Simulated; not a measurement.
**Run report: Bi2Ir2O7, band-structure calculation (part 2 of 2)**

Continued. System: Bi2Ir2O7 (Fd-3m, 22 atoms in the cell). Method: DFT PBEsol, scalar-relativistic, plane waves, PAW, no spin polarisation; cutoff 420 eV, 6×6×6 k-mesh, Gaussian smearing of 0.1 eV. The structure derives from a Materials Project entry.

Geometry of the input (Å; fractional positions):
```
0.0000  5.1518  5.1518
5.1518  0.0000  5.1518
5.1518  5.1518  0.0000
Bi 0.1250  0.6250  0.6250
Bi 0.6250  0.1250  0.6250
Bi 0.6250  0.6250  0.1250
Bi 0.6250  0.6250  0.6250
Ir 0.6250  0.1250  0.1250
Ir 0.1250  0.6250  0.1250
Ir 0.1250  0.1250  0.6250
Ir 0.1250  0.1250  0.1250
O  0.2054  0.2054  0.7946
O  0.7946  0.7946  0.2054
O  0.2054  0.7946  0.2054
O  0.7946  0.2054  0.7946
O  0.7946  0.2054  0.2054
O  0.2054  0.7946  0.7946
O  0.0446  0.0446  0.4554
O  0.4554  0.4554  0.0446
O  0.0446  0.4554  0.0446
O  0.4554  0.0446  0.4554
O  0.4554  0.0446  0.0446
O  0.0446  0.4554  0.4554
O  0.7500  0.7500  0.7500
O  0.5000  0.5000  0.5000
```

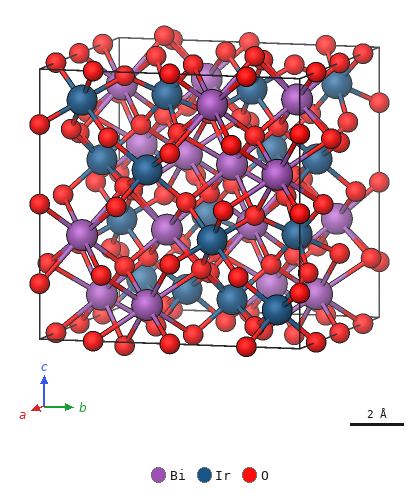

**Figure 1.** The structure as given in the input (ball-and-stick view of the cell 4 times as large as that of the calculation, set on its symmetry axes, seen slightly off an axis; bonded neighbours outside the cell are drawn too). An atom can appear more than once, as a periodic image.

**Output, continued**
```
  k-point 0: bands = ["-79.5117", "-79.5112", "-79.5112", "-79.5112", "-36.5098", "-36.5098", "-36.5062", "-36.5062", "-36.5062", "-36.4934", "-36.4934", "-36.4934", "-36.1091", "-36.0825", "-36.0825", "-36.0825", "-10.4578", "-9.8357", "-9.8357", "-9.8357", "-9.8293", "-9.8293", "-9.7806", "-9.7806", "-9.7806", "-9.7292", "-9.7292", "-9.7292", "-9.7205", "-9.7205", "-9.7028", "-9.7028", "-9.7028", "-9.6571", "-9.6571", "-9.6571", "-7.1255", "-6.1573", "-5.8331", "-5.8331", "-5.8331", "-5.3637", "-5.3637", "-5.3271", "-5.3271", "-5.1925", "-5.1925", "-5.1925", "-5.1361", "-4.7325", "1.9033", "1.9033", "1.9033", "3.6057", "5.0926", "5.0926", "5.0926", "5.6919", "5.6919", "5.6919", "6.4345", "6.4345", "6.4345", "7.4319", "7.4319", "7.4319", "7.6084", "7.6084", "7.6084", "8.0078", "8.0473", "8.1135", "8.1135", "8.4718", "8.4718", "8.4718", "8.7529", "8.7529", "9.2493", "9.2493", "9.2493", "9.2612", "9.2612", "9.2612", "9.2921", "9.2921", "9.2921", "9.7038", "9.7038", "9.7038", "10.4555", "10.4555", "10.4555", "10.9069", "10.9069", "10.9069", "11.4926", "11.4926", "12.0092", "12.0092", "12.0092", "12.7898", "12.7898", "12.7898", "13.1915", "14.3205", "14.3205", "14.3205", "15.0902", "15.8098", "15.8098", "16.4463", "16.4463", "16.4463", "16.4567", "16.4567", "16.4567", "16.5819", "16.5819", "18.2296", "18.2296", "18.2296", "18.3423", "18.3423", "18.3423", "19.1963", "19.5227", "19.5227", "19.5227", "20.6989", "21.0139", "21.0139", "21.0139", "23.6479", "23.6479", "23.6479", "23.9573", "23.9573", "23.9573", "24.0344", "24.0344", "25.0063", "25.0679", "26.0107", "26.0107", "26.3347", "26.3347", "26.3347", "27.6775", "27.6775", "27.6775", "27.7620", "27.7620", "27.7620", "27.8335", "27.8335", "27.8335", "27.9440", "27.9440", "27.9440", "28.2160"]
  k-point 1: bands = ["-79.5117", "-79.5113", "-79.5112", "-79.5112", "-36.5094", "-36.5094", "-36.5062", "-36.5058", "-36.5058", "-36.4942", "-36.4942", "-36.4934", "-36.1077", "-36.0838", "-36.0825", "-36.0825", "-10.4297", "-9.8566", "-9.8325", "-9.8325", "-9.8229", "-9.8229", "-9.7839", "-9.7766", "-9.7766", "-9.7425", "-9.7292", "-9.7292", "-9.7209", "-9.7209", "-9.7050", "-9.7050", "-9.7027", "-9.6666", "-9.6666", "-9.6571", "-7.0604", "-6.1868", "-5.8347", "-5.8347", "-5.8324", "-5.3719", "-5.3719", "-5.3579", "-5.3579", "-5.3462", "-5.1570", "-5.1570", "-5.0039", "-4.7683", "1.9478", "1.9478", "1.9871", "3.5314", "5.1321", "5.1321", "5.3113", "5.6712", "5.6853", "5.6853", "6.4084", "6.4540", "6.4540", "7.1070", "7.1070", "7.4450", "7.5610", "7.5610", "7.6567", "7.6717", "8.0646", "8.2230", "8.2230", "8.4212", "8.4212", "8.5952", "8.6204", "8.6204", "8.7886", "9.0037", "9.0037", "9.2692", "9.2692", "9.4070", "9.6817", "9.6817", "9.7865", "9.8065", "9.9738", "9.9738", "10.1965", "10.2615", "10.2615", "10.7444", "10.9821", "10.9821", "11.7246", "11.7246", "12.1292", "12.1292", "12.2031", "12.6184", "12.7551", "12.7551", "13.2429", "14.1598", "14.1598", "14.2533", "15.2477", "15.7577", "15.7577", "16.0581", "16.0862", "16.0862", "16.6298", "16.6298", "16.8027", "16.8501", "16.8501", "18.0769", "18.0897", "18.0897", "18.2812", "18.2812", "18.5234", "19.2147", "19.5137", "19.5557", "19.5557", "20.5841", "21.0046", "21.1367", "21.1367", "23.3165", "23.3165", "23.3861", "23.9146", "23.9146", "24.0897", "24.2218", "24.2218", "25.1377", "25.2701", "25.8197", "25.8197", "26.3144", "26.3702", "26.3702", "26.6263", "26.9152", "26.9152", "27.7839", "27.8408", "27.8408", "28.0091", "28.0191", "28.0816", "28.0816", "28.4416", "28.4416", "28.6782"]
  k-point 2: bands = ["-79.5117", "-79.5113", "-79.5112", "-79.5112", "-36.5087", "-36.5087", "-36.5061", "-36.5041", "-36.5041", "-36.4966", "-36.4966", "-36.4934", "-36.1046", "-36.0871", "-36.0826", "-36.0826", "-10.3599", "-9.9297", "-9.8284", "-9.8284", "-9.8061", "-9.8061", "-9.7884", "-9.7644", "-9.7644", "-9.7532", "-9.7291", "-9.7291", "-9.7229", "-9.7229", "-9.7092", "-9.7092", "-9.7026", "-9.6907", "-9.6907", "-9.6570", "-6.8746", "-6.3272", "-5.8748", "-5.8379", "-5.8379", "-5.4006", "-5.4006", "-5.3858", "-5.3858", "-5.3551", "-5.1072", "-5.1072", "-5.0170", "-4.7905", "2.0408", "2.0408", "2.1736", "3.3804", "5.1739", "5.1739", "5.6317", "5.7328", "5.7328", "5.8882", "6.2486", "6.4180", "6.4180", "6.9921", "6.9921", "7.1797", "7.1797", "7.3826", "7.4986", "7.8434", "8.0140", "8.0140", "8.0428", "8.2039", "8.2063", "8.2063", "8.4058", "8.6187", "8.6187", "9.0241", "9.0241", "9.4766", "9.4766", "9.4933", "9.8361", "9.8361", "9.9233", "10.2035", "10.2035", "10.2928", "10.3813", "10.3813", "10.3932", "10.4106", "11.2045", "11.2045", "11.9395", "11.9395", "12.1973", "12.3350", "12.3350", "12.3878", "12.7454", "12.7454", "13.3176", "13.7607", "13.7607", "14.0669", "15.2331", "15.7304", "15.7304", "15.8603", "15.8603", "16.2152", "16.8706", "16.8706", "16.9485", "16.9485", "17.1349", "17.8819", "17.8819", "17.9492", "18.0795", "18.0795", "18.5503", "18.7050", "19.6336", "19.6336", "20.1446", "20.2938", "21.0340", "21.4693", "21.4693", "22.8149", "22.8149", "22.9834", "23.8282", "23.8282", "24.3129", "24.3969", "24.3969", "24.8106", "25.4469", "25.4469", "25.4653", "26.0081", "26.2380", "26.2380", "26.2771", "26.4452", "26.4452", "27.8108", "27.8108", "28.0090", "28.2895", "28.2895", "28.4420", "28.5030", "28.7503", "28.7503", "29.1615"]
  k-point 15: bands = ["-79.5115", "-79.5115", "-79.5112", "-79.5112", "-36.5077", "-36.5077", "-36.5041", "-36.5041", "-36.5004", "-36.5004", "-36.4968", "-36.4968", "-36.0958", "-36.0958", "-36.0827", "-36.0827", "-10.1546", "-10.1546", "-9.8092", "-9.8092", "-9.7942", "-9.7942", "-9.7690", "-9.7690", "-9.7462", "-9.7462", "-9.7332", "-9.7332", "-9.7281", "-9.7281", "-9.7154", "-9.7154", "-9.7093", "-9.7093", "-9.6943", "-9.6943", "-6.3760", "-6.3760", "-6.1867", "-6.1867", "-5.7243", "-5.7243", "-5.3718", "-5.3718", "-5.1556", "-5.1556", "-5.1183", "-5.1183", "-4.9519", "-4.9519", "2.0738", "2.0738", "2.8762", "2.8762", "5.3855", "5.3855", "5.7117", "5.7117", "6.0011", "6.0011", "6.2628", "6.2628", "6.6616", "6.6616", "6.8118", "6.8118", "7.1018", "7.1018", "7.3723", "7.3723", "7.4978", "7.4978", "7.8566", "7.8566", "8.4594", "8.4594", "8.5320", "8.5320", "8.8884", "8.8884", "9.3057", "9.3057", "9.7699", "9.7699", "9.9840", "9.9840", "10.0974", "10.0974", "10.1763", "10.1763", "10.4940", "10.4940", "10.7765", "10.7765", "11.1934", "11.1934", "12.2171", "12.2171", "12.3728", "12.3728", "12.5711", "12.5711", "12.8084", "12.8084", "13.2700", "13.2700", "13.5291", "13.5291", "15.2316", "15.2316", "15.8463", "15.8463", "16.2963", "16.2963", "16.4996", "16.4996", "17.2388", "17.2388", "17.6539", "17.6539", "17.7837", "17.7837", "18.0487", "18.0487", "18.2894", "18.2894", "19.5999", "19.5999", "20.8794", "20.8794", "21.1975", "21.1975", "21.8715", "21.8715", "22.6551", "22.6551", "22.9567", "22.9567", "23.8762", "23.8762", "24.9314", "24.9314", "25.6133", "25.6133", "25.9979", "25.9979", "26.8295", "26.8295", "26.9707", "26.9707", "27.0869", "27.0869", "27.8978", "27.8978", "27.9983", "27.9983", "28.3513", "28.3513", "28.6775", "28.6775", "29.1078"]
--- Löwdin populations: 22 sites ---
  site symbol       q [e]
     0     Bi     13.6268
     1     Bi     13.6268
     2     Bi     13.6268
     3     Bi     13.6268
     4     Ir     15.6382
     5     Ir     15.6382
     6     Ir     15.6382
     7     Ir     15.6382
     8      O      6.7009
     9      O      6.7009
    10      O      6.7009
    11      O      6.7009
    12      O      6.7009
    13      O      6.7009
    14      O      6.7009
    15      O      6.7009
    16      O      6.7009
    17      O      6.7009
    18      O      6.7009
    19      O      6.7009
    20      O      6.8077
    21      O      6.8077
  spilling = 0.004309 (of n_electrons = 212.000000)
```

**File populations.tsv**
```
# site	symbol	l	j	q
# orbitals = lowdin
# n_electrons = 212.000000
# spilling = 0.004309
0	Bi	0_6S	-	1.917315
0	Bi	1_6P	-	1.711577
0	Bi	2_5D	-	9.997945
1	Bi	0_6S	-	1.917315
1	Bi	1_6P	-	1.711577
1	Bi	2_5D	-	9.997945
2	Bi	0_6S	-	1.917315
2	Bi	1_6P	-	1.711577
2	Bi	2_5D	-	9.997945
3	Bi	0_6S	-	1.917315
3	Bi	1_6P	-	1.711577
3	Bi	2_5D	-	9.997945
4	Ir	0_5S	-	1.990349
4	Ir	0_6S	-	0.531336
4	Ir	1_5P	-	5.994220
4	Ir	2_5D	-	7.122270
5	Ir	0_5S	-	1.990349
5	Ir	0_6S	-	0.531336
5	Ir	1_5P	-	5.994220
5	Ir	2_5D	-	7.122270
6	Ir	0_5S	-	1.990349
6	Ir	0_6S	-	0.531336
6	Ir	1_5P	-	5.994220
6	Ir	2_5D	-	7.122270
7	Ir	0_5S	-	1.990349
7	Ir	0_6S	-	0.531336
7	Ir	1_5P	-	5.994220
7	Ir	2_5D	-	7.122270
8	O	0_2S	-	1.804571
8	O	1_2P	-	4.896351
9	O	0_2S	-	1.804571
9	O	1_2P	-	4.896351
10	O	0_2S	-	1.804571
10	O	1_2P	-	4.896351
11	O	0_2S	-	1.804571
11	O	1_2P	-	4.896351
12	O	0_2S	-	1.804571
12	O	1_2P	-	4.896351
13	O	0_2S	-	1.804571
13	O	1_2P	-	4.896351
14	O	0_2S	-	1.804571
14	O	1_2P	-	4.896351
15	O	0_2S	-	1.804571
15	O	1_2P	-	4.896351
16	O	0_2S	-	1.804571
16	O	1_2P	-	4.896351
17	O	0_2S	-	1.804571
17	O	1_2P	-	4.896351
18	O	0_2S	-	1.804571
18	O	1_2P	-	4.896351
19	O	0_2S	-	1.804571
19	O	1_2P	-	4.896351
20	O	0_2S	-	1.798569
20	O	1_2P	-	5.009149
21	O	0_2S	-	1.798569
21	O	1_2P	-	5.009149
```

**Results in brief**

| quantity | value |
| --- | --- |
| outcome | converged |
| space group (tolerance 0.01 Å) | Fd-3m (227) |
| electrons treated | 212 |
| free energy | −104004.0213 eV |
| Fermi energy | 13.499 eV |
| gap on the k-point mesh | none (metallic) |
| pressure | 0.00 GPa |
| largest force (length of the vector) | under 0.001 eV/Å |
| hardware | 8 threads of Arm Neoverse V1, 24 GiB of memory available, shared host |
| wall time | 52 s (CPU time 6.7 min) |
| peak memory | 2.9 GiB |

**Notes**

Spin–orbit coupling is left out, which matters for Bi and Ir.
